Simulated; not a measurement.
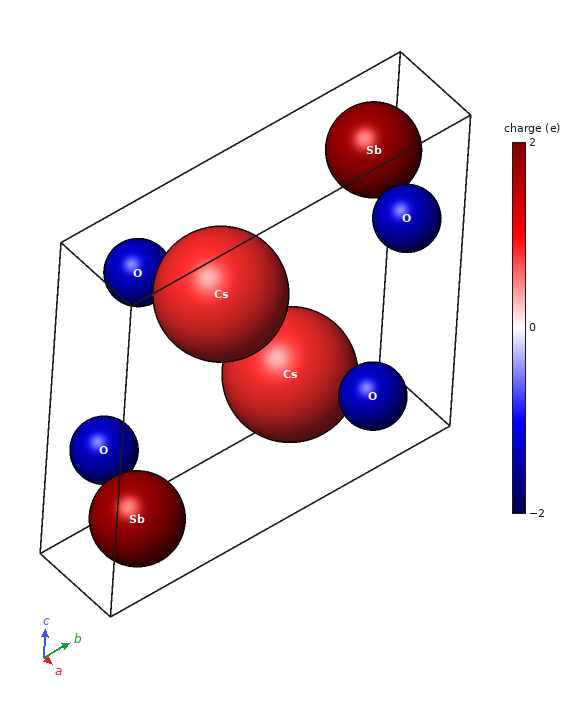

We look at a spheres-only model of the crystal slightly off an axis. Lines trace the edges of the simulation cell. The atoms of this CsSbO2 cell are coloured by their Bader charge.

Calculation details: unnamed code, DFT, PAW plane waves, PBE; an energy cutoff of 420 eV, Brillouin-zone sampling on a 5×5×6 mesh, Fermi-Dirac smearing of 0.1 eV, no spin polarisation.

**What charges do the elements carry?**

Most positive: Sb; most negative: O. Charges: about Cs +0.8 e; Sb +1.7 e; O -1.3 e.

Where the cell comes from: a measured structure from the Crystallography Open Database, scaled to 100.6 % of the listed volume. No relaxation was applied. An electronic-structure calculation with the program was run on it.

At this level of theory the cell isn't at rest (force components up to 1.0 eV/Å), so its distances can differ from those at equilibrium, the more so the softer the solid.

The run behind this (8 atoms in its input) took 76 s (wall time) on one thread (processor not recorded). The program was a development build.
